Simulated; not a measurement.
Consider AlCu$_{3}$.

Input file:

```
crystal:
  lattice:
    - [0.0, 2.9264682665, 2.9264682665]
    - [2.9264682665, 0.0, 2.9264682665]
    - [2.9264682665, 2.9264682665, 0.0]
  atoms:
    - { symbol: Al, position: [0.0, 0.0, 0.0] }
    - { symbol: Cu, position: [0.5, 0.5, 0.5] }
    - { symbol: Cu, position: [0.25, 0.25, 0.25] }
    - { symbol: Cu, position: [0.75, 0.75, 0.75] }
basis:
  ecutwfc: 420
kpoints:
  mp_grid: { grid: [14, 14, 14] }
hamiltonian:
  xc: pbe
scf:
  occupations: { method: gaussian, width: 0.1 }
output:
  forces: true
  stress: true
  eigenvalues: true
  write_density: true
  write_potential: true
  elf: true
  volumetric_format: npy
relax:
  adjacent_minimum: "off"
  f_tol: 0.01
  max_steps: 80
  cell: { stress_tol: 0.05 }
```

Run with:

```sh
dft run input.yaml --threads 1 --pin off --max-ram 2560MiB --backend cpu --events-out ev --progress --plain --runs-dir out
```

Below, planes, directions and counts refer to the conventional cell (a = 5.86 Å, b = 5.86 Å, c = 5.86 Å, α = 90.00°, β = 90.00°, γ = 90.00°).

Space group Fm-3m; a structure taken from a database or generated by program, which may or may not match a known phase; computed without spin polarisation.

These are results of DFT PBE, scalar-relativistic, plane waves, PAW, not measurements.

What can the converged valence pseudo-density and electron localisation function tell about the bonding?

Answer. Al–Cu (2.54 Å): the density is about 0.27 e/Å³ at the midpoint; the ELF is about 0.40 at the midpoint.
Cu–Cu (2.54 Å): the density is about 0.28 e/Å³ at the midpoint; the ELF is about 0.25 at the midpoint (no shared electron pair shows on this line).

Does the calculation make it a metal, or give it a gap?

Answer. It is gapless in this calculation (a metal or semimetal).

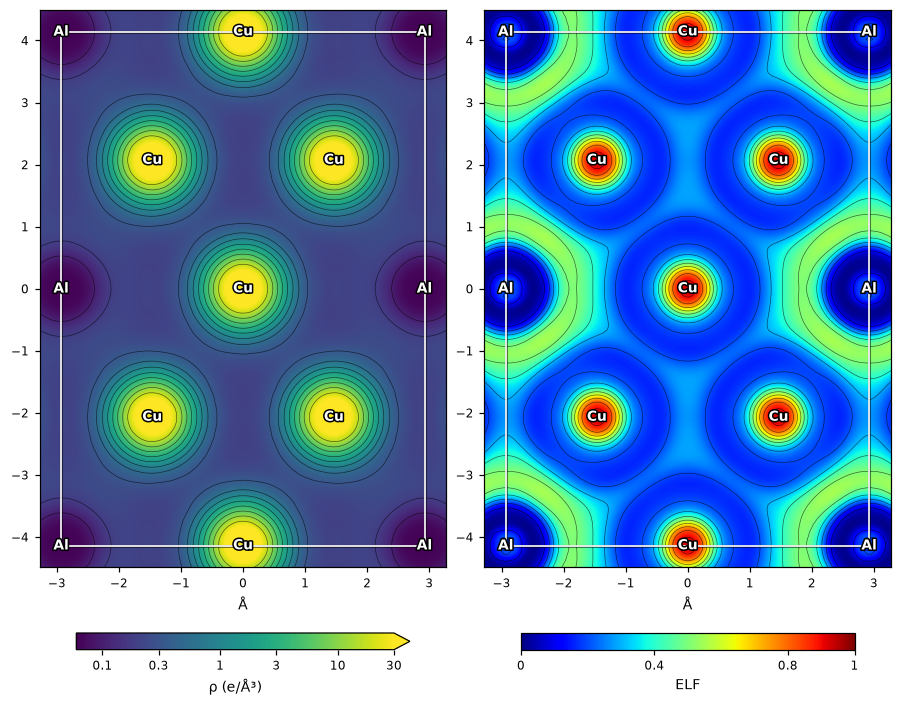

Computed valence pseudo-density and electron localisation function on the (101) plane of the conventional cell, in this order. 

The density is the valence pseudo-density of a PAW calculation; it isn't the true density close to the nuclei.

Time and hardware: the PBE cell relaxation behind this (4 atoms in its input) took 43 s of wall time on one thread of Intel Xeon Platinum 8259CL (Skylake/Cascade Lake), with a peak memory of 0.51 GiB. The host was shared, and the program was a development build.
